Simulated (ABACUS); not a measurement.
ZrS3: geometry relaxation (part 2 of 4)

ZrS3 (8 atoms in the cell); Kohn-Sham DFT of a periodic cell, PBEsol, SG15 ONCV 1.2 PBE, no spin polarisation (ABACUS 3.10.1); cutoff 897.98 eV, 4×5×2 k-mesh, fermi-dirac of 0.05 eV. The structure derives from a Materials Project entry.

Geometry of the input (Å; fractional positions):
```
5.1785  0.0000  0.0000
0.0000  3.6516  0.0000
-1.1882  0.0000  9.1208
Zr 0.7152  0.2500  0.3482
Zr 0.2848  0.7500  0.6518
S  0.4766  0.7500  0.1762
S  0.5234  0.2500  0.8238
S  0.7621  0.7500  0.5528
S  0.2379  0.2500  0.4472
S  0.1257  0.2500  0.8241
S  0.8743  0.7500  0.1759
```

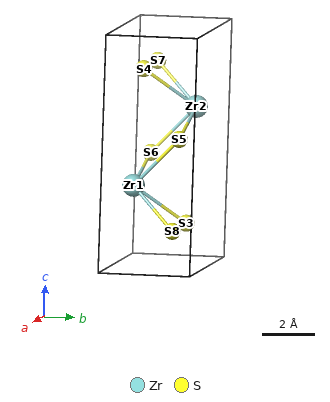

The geometry at step 2 of the log (ball-and-stick view of the cell of the calculation, seen slightly off an axis; atoms are numbered from 1 in the order of the input).

**The program's output, continued**
```
 Density error is 0.0293819538655
                          Error Threshold = 0.000626561800956
----------------------------------------------------------
     Energy           Rydberg                 eV
----------------------------------------------------------
 E_KohnSham     -312.6716664927      -4254.1162674569
 E_Harris       -314.5179445567      -4279.2361692187
 E_Fermi        0.5939098372         8.0805578845
----------------------------------------------------------

 PW ALGORITHM --------------- ION=   1  ELEC=   4--------------------------------

 Density error is 0.000874901568739
                          Error Threshold = 4.89699231092e-05
----------------------------------------------------------
     Energy           Rydberg                 eV
----------------------------------------------------------
 E_KohnSham     -312.6765715538      -4254.1830042365
 E_Harris       -312.5847316634      -4252.9334584228
 E_Fermi        0.5894974728         8.0205245862
----------------------------------------------------------

 PW ALGORITHM --------------- ION=   1  ELEC=   5--------------------------------

 Density error is 0.000131108019386
                          Error Threshold = 1.45816928123e-06
----------------------------------------------------------
     Energy           Rydberg                 eV
----------------------------------------------------------
 E_KohnSham     -312.6769734130      -4254.1884718112
 E_Harris       -312.5751605208      -4252.8032363475
 E_Fermi        0.5904571214         8.0335812753
----------------------------------------------------------

 PW ALGORITHM --------------- ION=   1  ELEC=   6--------------------------------

 Density error is 1.18395323779e-05
                          Error Threshold = 2.18513365643e-07
----------------------------------------------------------
     Energy           Rydberg                 eV
----------------------------------------------------------
 E_KohnSham     -312.6769890266      -4254.1886842456
 E_Harris       -312.6373174537      -4253.6489248051
 E_Fermi        0.5906175402         8.0357638849
----------------------------------------------------------

 PW ALGORITHM --------------- ION=   1  ELEC=   7--------------------------------

 Density error is 3.29759835255e-06
                          Error Threshold = 1.97325539632e-08
----------------------------------------------------------
     Energy           Rydberg                 eV
----------------------------------------------------------
 E_KohnSham     -312.6769932145      -4254.1887412248
 E_Harris       -312.6971411519      -4254.4628679763
 E_Fermi        0.5908191226         8.0385065553
----------------------------------------------------------

 PW ALGORITHM --------------- ION=   1  ELEC=   8--------------------------------

 Density error is 3.457596137e-08
                          Error Threshold = 5.49599725424e-09
----------------------------------------------------------
     Energy           Rydberg                 eV
----------------------------------------------------------
 E_KohnSham     -312.6769937143      -4254.1887480248
 E_Harris       -312.6775920772      -4254.1968891696
 E_Fermi        0.5907764866         8.0379264626
----------------------------------------------------------

 PW ALGORITHM --------------- ION=   1  ELEC=   9--------------------------------

 Density error is 7.93943897401e-09
                          Error Threshold = 5.76266022833e-11
----------------------------------------------------------
     Energy           Rydberg                 eV
----------------------------------------------------------
 E_KohnSham     -312.6769937429      -4254.1887484139
 E_KS(sigma->0) -312.6769934779      -4254.1887448079
 E_Harris       -312.6761214897      -4254.1768808002
 E_band         -21.5642115517       -293.3961499802
 E_one_elec     -116.9806127096      -1591.6028883817
 E_Hartree      80.5461508692        1095.8866037893
 E_xc           -50.2689277850       -683.9438502260
 E_Ewald        -225.9736035875      -3074.5286063836
 E_entropy(-TS) -0.0000005301        -0.0000072119
 E_descf        0.0000000000         0.0000000000
 E_exx          0.0000000000         0.0000000000
 E_Fermi        0.5907814336         8.0379937693
----------------------------------------------------------

 charge density convergence is achieved
 final etot is -4254.1887484 eV
 EFERMI = 8.0379937693 eV

 STATE ENERGY(eV) AND OCCUPATIONS    NSPIN == 1
 1/5 kpoint (Cartesian) = 0.0000 0.0000 0.0000 (10149 pws)
       1       -40.9397      0.0500000
       2       -40.9359      0.0500000
       3       -19.1082      0.0500000
       4       -19.0578      0.0500000
       5       -18.9376      0.0500000
       6       -18.9250      0.0500000
       7       -18.8762      0.0500000
       8       -18.8428      0.0500000
       9       -7.43384      0.0500000
      10       -7.14142      0.0500000
      11       -4.92140      0.0500000
      12       -3.79009      0.0500000
      13       -2.51165      0.0500000
      14       -2.48088      0.0500000
      15        1.63413      0.0500000
      16        1.96771      0.0500000
      17        2.89201      0.0500000
      18        3.10872      0.0500000
      19        3.15724      0.0500000
      20        4.02490      0.0500000
      21        4.19584      0.0500000
      22        5.08615      0.0500000
      23        5.54201      0.0500000
      24        6.55798      0.0500000
      25        6.99408      0.0500000
      26        6.99915      0.0500000
      27        7.02396      0.0500000
      28        7.13747      0.0500000
      29        7.43645      0.0499997
      30        7.46063      0.0499995
      31        8.60067    6.48078e-07
      32        9.03443    1.10661e-10
      33        10.9730    1.60497e-27
      34        10.9852    1.25851e-27
      35        11.3855    4.20021e-31
      36        11.6515    2.05530e-33

 2/5 kpoint (Cartesian) = 0.049053 0.0000 0.0063198 (10120 pws)
       1       -40.9391       0.100000
       2       -40.9364       0.100000
       3       -19.1022       0.100000
       4       -19.0668       0.100000
       5       -18.9356       0.100000
       6       -18.9268       0.100000
       7       -18.8748       0.100000
       8       -18.8514       0.100000
       9       -7.29792       0.100000
      10       -7.06130       0.100000
      11       -4.74371       0.100000
      12       -3.98388       0.100000
      13       -3.02423       0.100000
      14       -2.90329       0.100000
      15        2.39225       0.100000
      16        2.59122       0.100000
      17        3.15413       0.100000
      18        3.43840       0.100000
      19        3.78100       0.100000
      20        4.09937       0.100000
      21        4.23002       0.100000
      22        5.05260       0.100000
      23        5.57279       0.100000
      24        5.94414       0.100000
      25        6.13406       0.100000
      26        6.42689       0.100000
      27        7.13363       0.100000
      28        7.17936       0.100000
      29        7.32036      0.0999999
      30        7.53436      0.0999958
      31        8.82803    1.37342e-08
      32        9.06123    1.29507e-10
      33        10.0730    2.10918e-19
      34        10.5467    1.62082e-23
      35        10.5995    5.63541e-24
      36        11.1910    4.10500e-29

 3/5 kpoint (Cartesian) = 0.098105 0.0000 0.012640 (10112 pws)
       1       -40.9377      0.0500000
       2       -40.9377      0.0500000
       3       -19.0861      0.0500000
       4       -19.0860      0.0500000
       5       -18.9311      0.0500000
       6       -18.9310      0.0500000
       7       -18.8669      0.0500000
       8       -18.8666      0.0500000
       9       -7.12400      0.0500000
      10       -6.99204      0.0500000
      11       -4.38354      0.0500000
      12       -4.37427      0.0500000
      13       -3.41432      0.0500000
      14       -3.29210      0.0500000
      15        2.80296      0.0500000
      16        3.18865      0.0500000
      17        3.80227      0.0500000
      18        3.82853      0.0500000
      19        4.18206      0.0500000
      20        4.26305      0.0500000
      21        5.02960      0.0500000
      22        5.05067      0.0500000
      23        5.23739      0.0500000
      24        5.32981      0.0500000
      25        5.81473      0.0500000
      26        5.83334      0.0500000
      27        6.90002      0.0500000
      28        7.29090      0.0500000
      29        7.29346      0.0500000
      30        7.33846      0.0500000
      31        8.77058    2.16653e-08
      32        9.00013    2.19767e-10
      33        9.07904    4.53444e-11
      34        9.16491    8.14150e-12
      35        10.4067    1.33114e-22
      36        10.4194    1.03402e-22

 4/5 kpoint (Cartesian) = 0.0000 0.055366 0.0000 (10136 pws)
       1       -40.9349       0.100000
       2       -40.9318       0.100000
       3       -19.0839       0.100000
       4       -19.0588       0.100000
       5       -19.0156       0.100000
       6       -19.0092       0.100000
       7       -18.8639       0.100000
       8       -18.8367       0.100000
       9       -7.26417       0.100000
      10       -7.05603       0.100000
      11       -4.81079       0.100000
      12       -3.78361       0.100000
      13       -2.43946       0.100000
      14       -2.41548       0.100000
      15        1.85704       0.100000
      16        1.89756       0.100000
      17        3.10289       0.100000
      18        3.11575       0.100000
      19        3.34952       0.100000
      20        3.73534       0.100000
      21        4.15567       0.100000
      22        4.81820       0.100000
      23        4.89541       0.100000
      24        6.19143       0.100000
      25        6.28309       0.100000
      26        6.46706       0.100000
      27        6.54178       0.100000
      28        6.81966       0.100000
      29        6.94976       0.100000
      30        6.95462       0.100000
      31        9.51772    1.40354e-14
      32        9.84131    2.17078e-17
      33        11.0422    8.04703e-28
      34        11.0929    2.92063e-28
      35        11.2856    6.18486e-30
      36        11.3208    3.05962e-30

 5/5 kpoint (Cartesian) = 0.049053 0.055366 0.0063198 (10117 pws)
       1       -40.9344       0.200000
       2       -40.9322       0.200000
       3       -19.0790       0.200000
       4       -19.0599       0.200000
       5       -19.0172       0.200000
       6       -19.0142       0.200000
       7       -18.8632       0.200000
       8       -18.8443       0.200000
       9       -7.14368       0.200000
      10       -6.97053       0.200000
      11       -4.63631       0.200000
      12       -3.92084       0.200000
      13       -2.94790       0.200000
      14       -2.85214       0.200000
      15        2.53234       0.200000
      16        2.74638       0.200000
      17        3.26765       0.200000
      18        3.45864       0.200000
      19        3.62646       0.200000
      20        3.82587       0.200000
      21        4.09240       0.200000
      22        4.98224       0.200000
      23        5.04864       0.200000
      24        5.16941       0.200000
      25        6.15718       0.200000
      26        6.22796       0.200000
      27        6.46265       0.200000
      28        6.59318       0.200000
      29        6.91319       0.200000
      30        7.05239       0.200000
      31        9.70638    6.45040e-16
      32        9.78882    1.24025e-16
      33        10.4159    4.43310e-22
      34        10.4810    1.20608e-22
      35        10.7823    2.91369e-25
      36        11.2558    2.24611e-29

------------------------------------------------------------------------------------------
 TOTAL-FORCE (eV/Angstrom)
------------------------------------------------------------------------------------------
                       Zr1        -0.0000776606         0.0000000000        -0.0001733777
                       Zr2         0.0000776606         0.0000000000         0.0001733777
                        S1         0.0030134928         0.0000000000         0.0043913020
                        S2        -0.0030134928         0.0000000000        -0.0043913020
                        S3        -0.0007907023         0.0000000000         0.0003342086
                        S4         0.0007907023         0.0000000000        -0.0003342086
                        S5        -0.0041969085         0.0000000000         0.0046933783
                        S6         0.0041969085         0.0000000000        -0.0046933783
------------------------------------------------------------------------------------------

----------------------------------------------------------------
 TOTAL-STRESS (KBAR)
----------------------------------------------------------------
         0.0518041593         0.0000000000        -0.2815223615
         0.0000000000        -0.0792921053         0.0000000000
        -0.2815223615         0.0000000000         0.0321138296
----------------------------------------------------------------
 TOTAL-PRESSURE: 0.001542 KBAR

 --------------------------------------------
 !FINAL_ETOT_IS -4254.1887484138524087 eV
 --------------------------------------------
```

**File opt.log**
```
      Step          Energy          fmax
BFGS:    0    -4254.133453        0.468511
BFGS:    1    -4254.145826        0.313684
BFGS:    2    -4254.160781        0.328974
BFGS:    3    -4254.167184        0.343808
BFGS:    4    -4254.176469        0.284074
BFGS:    5    -4254.180897        0.185090
BFGS:    6    -4254.183287        0.092678
BFGS:    7    -4254.184369        0.090637
BFGS:    8    -4254.185310        0.085688
BFGS:    9    -4254.186007        0.069694
BFGS:   10    -4254.186458        0.086140
BFGS:   11    -4254.186855        0.076981
BFGS:   12    -4254.187359        0.061831
BFGS:   13    -4254.187816        0.064942
BFGS:   14    -4254.188118        0.052184
BFGS:   15    -4254.188323        0.037590
BFGS:   16    -4254.188428        0.023785
BFGS:   17    -4254.188483        0.018740
BFGS:   18    -4254.188493        0.017815
BFGS:   19    -4254.188503        0.017549
BFGS:   20    -4254.188550        0.021045
BFGS:   21    -4254.188608        0.030031
BFGS:   22    -4254.188676        0.028268
BFGS:   23    -4254.188715        0.014204
BFGS:   24    -4254.188739        0.013039
BFGS:   25    -4254.188757        0.013135
BFGS:   26    -4254.188789        0.014957
BFGS:   27    -4254.188804        0.025108
BFGS:   28    -4254.188819        0.033828
BFGS:   29    -4254.188808        0.030523
BFGS:   30    -4254.188758        0.015639
BFGS:   31    -4254.188748        0.006201
```

**Standard output**
```
ABACUS v3.10.1

               Atomic-orbital Based Ab-initio Computation at UStc

 dft_functional readin is: pbesol
 dft_functional in pseudopot file is: PBE
 Please make sure this is what you need
 dft_functional readin is: pbesol
 dft_functional in pseudopot file is: PBE
 Please make sure this is what you need

%%%%%%%%%%%%%%%%%%%%%%%%%%%%%%%%%%%%%%%%%%%%%%%%%%%%%%%%%%%%%%%%%%%%%%%%%%%%%%%%%%%%%%%%%%%%%%%%%%%%%%%%%
 Warning: the number of valence electrons in pseudopotential > 4 for Zr: [Kr] 4d2 5s2
 Pseudopotentials with additional electrons can yield (more) accurate outcomes, but may be less efficient.
 If you're confident that your chosen pseudopotential is appropriate, you can safely ignore this warning.
%%%%%%%%%%%%%%%%%%%%%%%%%%%%%%%%%%%%%%%%%%%%%%%%%%%%%%%%%%%%%%%%%%%%%%%%%%%%%%%%%%%%%%%%%%%%%%%%%%%%%%%%%

 UNIFORM GRID DIM        : 50 * 36 * 90
 UNIFORM GRID DIM(BIG)   : 50 * 36 * 90
 ---------------------------------------------------------
 Self-consistent calculations for electrons
 ---------------------------------------------------------
 SPIN    KPOINTS         PROCESSORS  THREADS
 1       18              4           4
 ---------------------------------------------------------
 Use plane wave basis
 ---------------------------------------------------------
 ELEMENT NATOM       XC
 Zr      2
 S       6
 ---------------------------------------------------------
 Initial plane wave basis and FFT box
 ---------------------------------------------------------
 -------------------------------------------
 SELF-CONSISTENT :
 -------------------------------------------
 START CHARGE      : atomic
 ITER       ETOT/eV          EDIFF/eV         DRHO     TIME/s
 DA1     -4.25203737e+03   0.00000000e+00   4.5717e-01   8.15
 DA2     -4.25300417e+03  -9.66802176e-01   3.7594e-01   3.35
 DA3     -4.25411627e+03  -1.11209383e+00   2.9382e-02   2.53
 DA4     -4.25418300e+03  -6.67367797e-02   8.7490e-04   2.45
 DA5     -4.25418847e+03  -5.46757470e-03   1.3111e-04   3.14
 DA6     -4.25418868e+03  -2.12434335e-04   1.1840e-05   2.21
 DA7     -4.25418874e+03  -5.69792238e-05   3.2976e-06   3.01
 DA8     -4.25418875e+03  -6.79996345e-06   3.4576e-08   2.14
 DA9     -4.25418875e+03  -3.89095491e-07   7.9394e-09   3.72
----------------------------------------------------------------
 TOTAL-STRESS (KBAR)
----------------------------------------------------------------
         0.0518041593         0.0000000000        -0.2815223615
         0.0000000000        -0.0792921053         0.0000000000
        -0.2815223615         0.0000000000         0.0321138296
----------------------------------------------------------------
 TOTAL-PRESSURE: 0.001542 KBAR
```

**Trajectory as extended XYZ (Å, eV, eV/Å), 32 frames, from step=0 to step=31**
```
8
Lattice="5.1785 0.0000 0.0000 0.0000 3.6516 0.0000 -1.1882 0.0000 9.1208" Properties=species:S:1:pos:R:3:forces:R:3 step=0 energy=-4254.13345 pressure_GPa=-1.66
Zr    3.2901    0.9129    3.1760    0.0029   0.0000   0.0602
Zr    0.7002    2.7387    5.9448   -0.0029   0.0000  -0.0602
S     2.2588    2.7387    1.6070   -0.4472   0.0000   0.1318
S     1.7315    0.9129    7.5138    0.4472   0.0000  -0.1318
S     3.2899    2.7387    5.0419    0.0002   0.0000   0.0328
S     0.7004    0.9129    4.0789   -0.0002   0.0000  -0.0328
S    -0.3281    0.9129    7.5164   -0.4459   0.0000  -0.1437
S     4.3183    2.7387    1.6044    0.4459   0.0000   0.1437
8
Lattice="5.1776 0.0000 0.0000 0.0000 3.6495 0.0000 -1.1880 0.0000 9.1167" Properties=species:S:1:pos:R:3:forces:R:3 step=1 energy=-4254.14583 pressure_GPa=-1.84
Zr    3.2896    0.9124    3.1754    0.0016   0.0000   0.0270
Zr    0.7000    2.7371    5.9413   -0.0016   0.0000  -0.0270
S     2.2520    2.7371    1.6081   -0.2384   0.0000   0.1320
S     1.7376    0.9124    7.5086    0.2384   0.0000  -0.1320
S     3.2894    2.7371    5.0401    0.0000   0.0000   0.0395
S     0.7003    0.9124    4.0766    0.0000   0.0000  -0.0395
S    -0.3344    0.9124    7.5110   -0.2379   0.0000  -0.1415
S     4.3240    2.7371    1.6058    0.2379   0.0000   0.1415
8
Lattice="5.1723 0.0000 0.0001 0.0000 3.6429 0.0000 -1.1866 0.0000 9.1041" Properties=species:S:1:pos:R:3:forces:R:3 step=2 energy=-4254.16078 pressure_GPa=-1.92
Zr    3.2864    0.9107    3.1725   -0.0011   0.0000  -0.0083
Zr    0.6993    2.7322    5.9317    0.0011   0.0000   0.0083
S     2.2376    2.7322    1.6120    0.0948   0.0000   0.1052
S     1.7482    0.9107    7.4922   -0.0948   0.0000  -0.1052
S     3.2861    2.7322    5.0350   -0.0003   0.0000   0.0558
S     0.6997    0.9107    4.0692    0.0003   0.0000  -0.0558
S    -0.3460    0.9107    7.4941    0.0930   0.0000  -0.1102
S     4.3318    2.7322    1.6101   -0.0930   0.0000   0.1102
8
Lattice="5.1660 -0.0000 0.0002 0.0000 3.6375 -0.0000 -1.1850 -0.0000 9.0943" Properties=species:S:1:pos:R:3:forces:R:3 step=3 energy=-4254.16718 pressure_GPa=-1.69
Zr    3.2825    0.9094    3.1698   -0.0024   0.0000   0.0015
Zr    0.6985    2.7281    5.9246    0.0024   0.0000  -0.0015
S     2.2300    2.7281    1.6152    0.1827   0.0000   0.0680
S     1.7510    0.9094    7.4793   -0.1827   0.0000  -0.0680
S     3.2822    2.7281    5.0315   -0.0004   0.0000   0.0639
S     0.6989    0.9094    4.0629    0.0004   0.0000  -0.0639
S    -0.3504    0.9094    7.4808    0.1796   0.0000  -0.0710
S     4.3314    2.7281    1.6136   -0.1796   0.0000   0.0710
```
